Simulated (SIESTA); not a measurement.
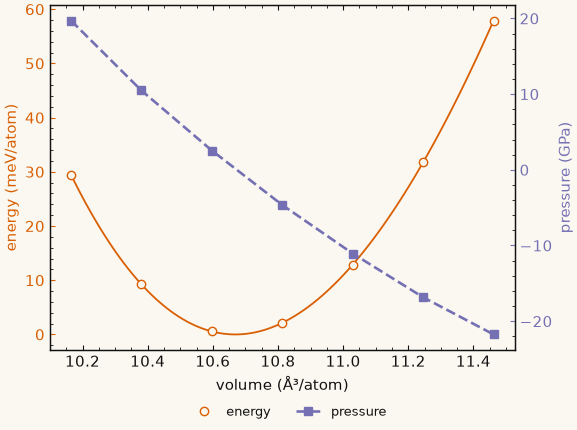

Caption: Energy and pressure against volume for TaN, space group Fm-3m (No. 225).

A third-order Birch–Murnaghan fit gives V0 = 10.67 Å³/atom, B0 = 361 GPa and B′ = 4.7. The energy is 29.49 meV/atom at volume 10.16 Å³/atom and 57.87 meV/atom at 11.46 Å³/atom; the lowest computed point is at volume 10.60 Å³/atom (0.59 meV/atom), in a single well. The pressure falls from 19.72 GPa at volume 10.16 Å³/atom to −21.75 GPa at 11.46 Å³/atom, and changes sign near 10.67 Å³/atom.

Computed with SIESTA 5.4.2: DFT in numerical atomic orbitals with pseudopotentials, no spin polarisation; energies at scaled volumes of the given cell, shape and fractions fixed, counted from the fit's minimum, third-order Birch-Murnaghan fit. Level: PBEsol.

- k mesh: 10×10×10
- occupations: Fermi–Dirac
- smearing width: 0.05 eV
- potentials: PseudoDojo 0.4 standard, converted to PSML, two zetas on semicore shells
- program settings: basis DZP, mesh cutoff 800 Ry

Cell as given: a = 3.127 Å, b = 3.127 Å, c = 3.127 Å, α = 60.00°, β = 60.00°, γ = 60.00°; 2 atoms.

Keep in mind: mulliken charges mean little with such far-reaching orbitals; short basis over semicore shells.

Timing: the PBEsol equation of state behind this (2 atoms in its input) took 6.5 min of wall time on one thread of Arm Neoverse V2. The host was shared with other jobs.
